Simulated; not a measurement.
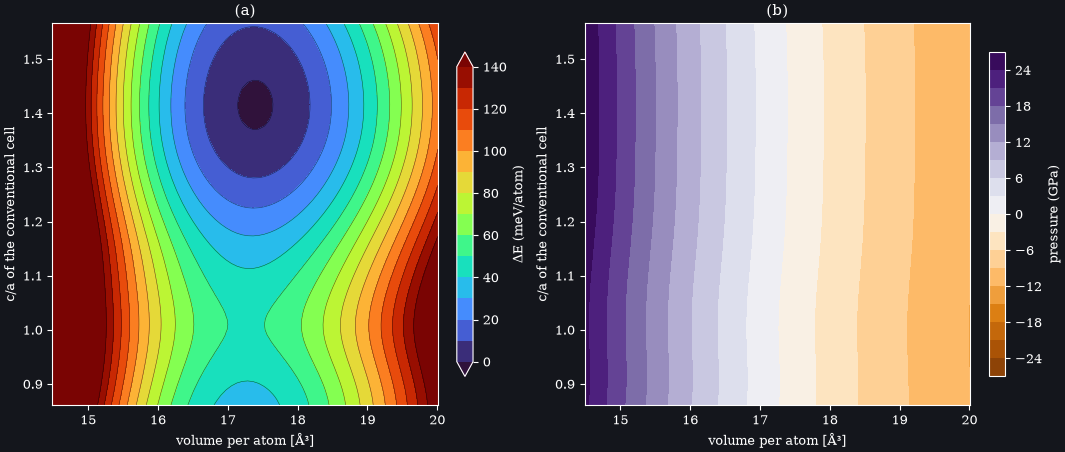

Ti (Im-3m, No. 229; 1 atom in the cell). The energy is mapped over volume and the cell's shape. First axis: volume per atom. Second axis: c/a of the conventional cell. Nothing is relaxed (symmetry fixes all fractional coordinates). The grid has 7 × 9 points. Points are written as (first, second). Energies: meV/atom, counted from the lowest grid point. Level of theory: DFT PBE, scalar-relativistic, plane waves, PAW. Settings: cutoff 520 eV, k-mesh 22×22×22, gaussian smearing 0.15 eV, no spin polarisation.

Panel (a) is the energy and panel (b) the computed pressure on the same grid.

In the figure: filled contours, one colour for all values above the top of the scale. Between grid points the surface is interpolated.

How does the pressure vary over the map, and what is it at the lowest grid point?

Answer. It runs from −12.1 GPa at (20.01 Å³, 1.000) [bcc] to 26.6 GPa at (14.49 Å³, 1.453). At the lowest grid point, (17.25 Å³, 1.453), it is 0.9 GPa. The pressure is minus the slope of the energy with volume, so it vanishes at the true minimum, which need not be a grid point.

```
c/a of the conventional cell ↓, volume per atom →  14.49  15.41  16.33  17.25  18.17  19.09  20.01
                                            1.566   26.3   15.7    7.4    0.7   −4.5   −8.6  −11.8
                                            1.453   26.6   15.9    7.5    0.9   −4.4   −8.5  −11.8
                                            1.348   26.6   15.9    7.5    0.9   −4.4   −8.5  −11.8
                                            1.251   26.3   15.7    7.4    0.8   −4.4   −8.6  −11.8
                                            1.161   25.6   15.3    7.1    0.6   −4.6   −8.7  −11.9
                                            1.078   24.9   14.7    6.6    0.2   −4.8   −8.9  −12.0
                                            1.000   24.7   14.5    6.5    0.1   −5.0   −9.0  −12.1
                                            0.928   24.8   14.7    6.6    0.2   −4.9   −8.9  −12.0
                                            0.861   24.7   14.5    6.4    0.1   −4.9   −8.9  −12.0
```

PAW datasets: the set soft_1.

Timing: the run behind this needed 21 min on one thread of Arm Neoverse N1. Command: `dft run input.yaml --threads 1 --pin off --max-ram 2048MiB --backend cpu --events-out ev --progress --plain --runs-dir out`. The host was shared with other jobs. The program was a development build.
